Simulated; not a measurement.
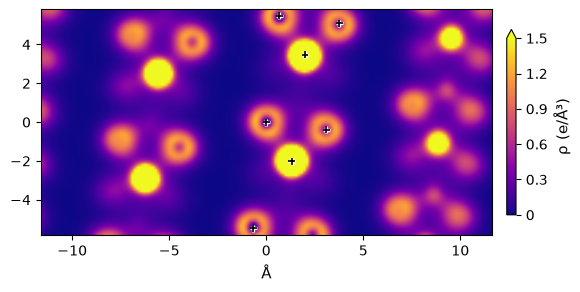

The valence electron density on a plane through atoms (crosses mark nuclei in the plane).

Level of theory: DFT PBE, scalar-relativistic, plane waves, PAW.

Candidates:
A. SiC, a = 3.09 Å, b = 3.09 Å, c = 15.19 Å, α = 90.00°, β = 90.00°, γ = 120.00°. Space group P6₃mc.
B. MoS2, a = 3.19 Å, b = 3.19 Å, c = 22.31 Å, α = 90.00°, β = 90.00°, γ = 120.00°. Space group R3m; a cell that goes back to a database of computed crystals (as listed there, or changed since), not necessarily the ambient phase; computed without spin polarisation.
C. Cu, a = 3.63 Å, b = 3.63 Å, c = 3.63 Å, α = 90.00°, β = 90.00°, γ = 90.00°. Space group Fm-3m; computed without spin polarisation.

Which system is this?

Answer. Candidate B: MoS2 on the (111) plane of the conventional cell, which holds Mo and S. Mo–S (2.41 Å): ρ is about 0.6 e/Å³ halfway.

Time and hardware: 3 timed runs behind this needed 4.4 s to 4.6 min of wall time each, on 1 to 2 threads of various AMD EPYC and Intel Xeon processors. The hosts were shared, so the times are rough. The program was a development build.
